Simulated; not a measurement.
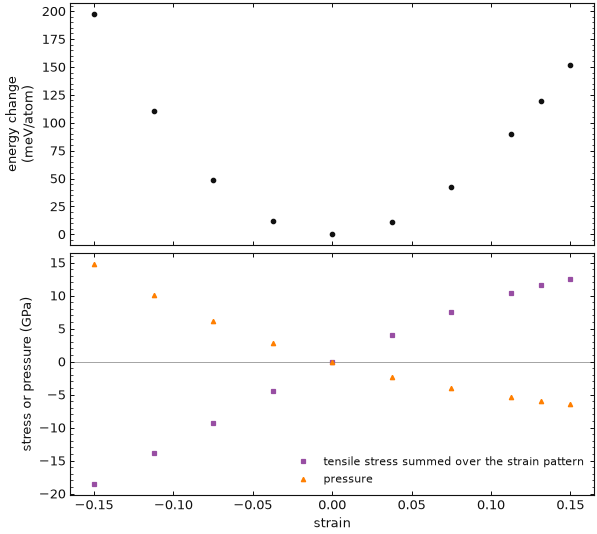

**Figure.** Energy change, tensile stress summed over the strain pattern and pressure against strain for Ge, space group Fd-3m (No. 227).

The energy rises on both sides of the starting structure, which is therefore the lowest of these points. The energy change is 198 meV/atom at strain −0.1500 and 152 meV/atom at 0.1500; the lowest computed point is at strain 0.0000 (0 meV/atom), and no other minimum shows. The tensile stress summed over the strain pattern rises from −18.6 GPa at strain −0.1500 to 12.6 GPa at 0.1500, and changes sign near 0.000. The pressure falls from 14.8 GPa at strain −0.1500 to −6.4 GPa at 0.1500, and changes sign near 0.000. The slope of stress against strain at the start, which at zero pressure is the clamped-ion constant C33, is 114 GPa.

Method: homogeneous strain of a crystal along one Voigt pattern with engineering shear, fractional coordinates fixed, by plane-wave density functional theory with PAW datasets, free energies less that of the undisturbed cell, pressure positive in compression; scalar-relativistic. Level: PBEsol, no spin polarisation.

wave cutoff 420 eV; k mesh 18×18×18; occupations Gaussian; smearing width 0.15 eV; k shift (0, 0, 0) (mesh steps); start relaxed; strain pattern (0, 0, 1, 0, 0, 0) (xx yy zz yz xz xy with engineering shear).

Starting cell:
```xyz
2
Lattice="0.0000 2.8379 2.8379 2.8379 0.0000 2.8379 2.8379 2.8379 0.0000" Properties=species:S:1:pos:R:3 pbc="T T T"
Ge    2.8379    2.8379    2.8379
Ge    4.2568    4.2568    4.2568
```

Cost: 10 of the runs behind this (PBEsol single point; inputs of 2 atoms) took 12 to 33 s of wall time each (median 20 s), on one thread of Arm Neoverse V2. Launch command: `dft run input.yaml --threads 1 --pin off --max-ram 2560MiB --backend cpu --events-out ev --progress --plain --runs-dir out`. The hosts were shared, and the program was a development build.
